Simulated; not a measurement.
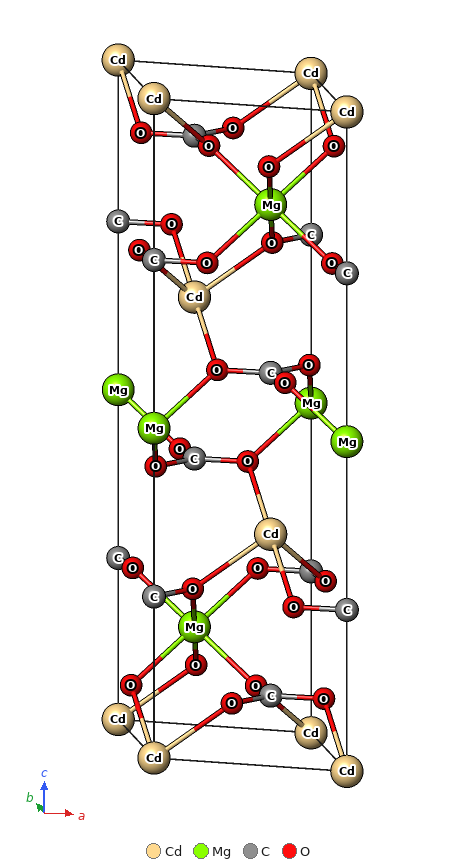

Crystal structure, ball-and-stick style, seen slightly off an axis. Lines trace the edges of the conventional unit cell. Cell: a = 4.81 Å, b = 4.81 Å, c = 15.76 Å, α = 90.00°, β = 90.00°, γ = 120.00°.

The structure comes from a structure as deposited in the Crystallography Open Database, scaled to 102.3 % of the listed volume. The atoms were relaxed in a fixed cell with DFT, PAW plane waves, PBE.

> Characterise what is shown.

The formula is MgCdC₂O₆. Space group R-3 (No. 148), lattice rhombohedral (trigonal R). Cell content 3 Mg, 3 Cd, 6 C, 18 O; Z = 3. Cd is coordinated by six O in an octahedral arrangement at about 2.3 Å. Mg bonds to six O in an octahedral arrangement at about 2.1 Å. Around each C lie three O in a trigonal planar arrangement at about 1.3 Å. The coordination shell of O holds one Cd, one Mg and one C in a distorted trigonal planar arrangement (about 2.3 Å to Cd, 2.1 Å to Mg, 1.3 Å to C). The bonds build a three-dimensional framework.

Level of theory: DFT, PAW plane waves, PBE. Settings were E_cut = 420 eV, k-points about 0.31 Å⁻¹ apart, Fermi-Dirac smearing of 0.016 eV, no spin polarisation.

> What is the electronic character?

An insulator at this level, with a gap of 3.69 eV on the k-mesh.

> List the Bader charges.

Mg +1.76 e; Cd +1.37 e; C +2.21 e; O -1.26 e.

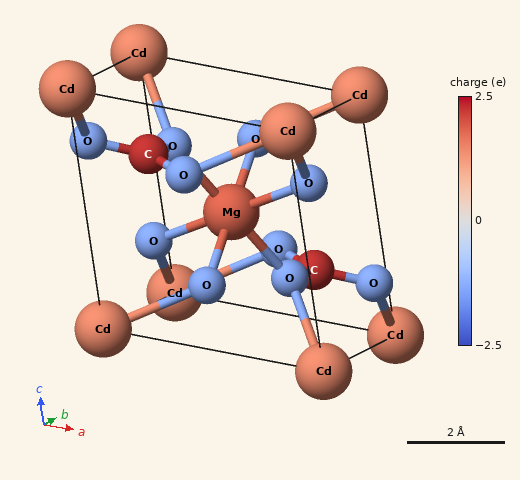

The atoms coloured by those charges. The run's cell of 10 atoms is drawn, so axes and origin can differ from the first picture.

> Do the forces and the stress vanish for this geometry?

No. All forces vanish to within 0.01 eV/Å. The pressure is 1.9 GPa, so the cell would expand.

The run behind this (10 atoms in its input) took 2 min of wall time on 2 threads of Arm Neoverse V1, with a peak memory of 0.48 GiB. Command: `dft run input.yaml --threads 2 --pin off --max-ram 3584MiB --backend cpu --events-out ev --progress --plain --runs-dir out`. The host was shared with other jobs. The program was a development build.
